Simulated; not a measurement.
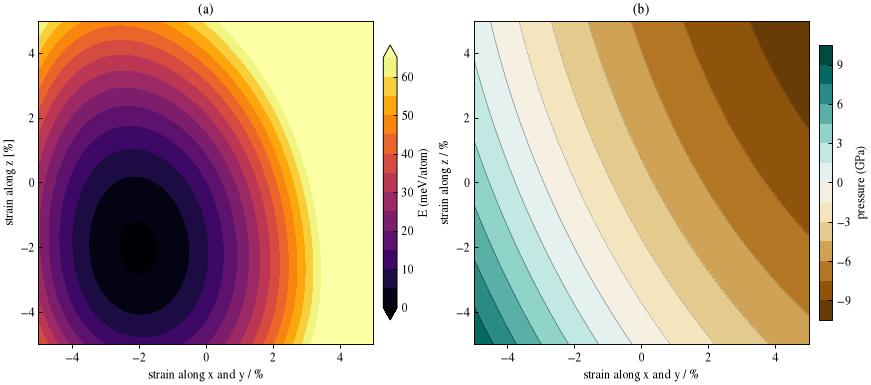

Ge (Cmmm, No. 65; 1 atom in the cell). The cell is strained homogeneously, by one strain along x and y and another along z, with fractional coordinates fixed (x along [1 0 0], z along [0 0 1] of the conventional cell). Coordinates scanned: (1) strain along x and y; (2) strain along z. The scan uses a 5 × 5 grid. Points are written as (first, second). All energies are given in meV/atom relative to the lowest grid point. The reference cell is the one listed in the database, not relaxed at this level. These are results of DFT PBEsol, scalar-relativistic, plane waves, PAW, not measurements. Settings: cutoff 420 eV, k-mesh 20×20×18 in the order of the run's cell vectors, gaussian smearing 0.15 eV, no spin polarisation.

Panel (a) is the energy and panel (b) the computed pressure on the same grid.

Drawn: filled contours, one colour for all values above the top of the scale. Between grid points the surface is interpolated.

How does the pressure vary over the map, and what is it at the lowest grid point?

Answer. It runs from −10.0 GPa at (5.0 %, 5.0 %) to 8.9 GPa at (−5.0 %, −5.0 %). At the lowest grid point, (−2.5 %, −2.5 %), it is 1.2 GPa.
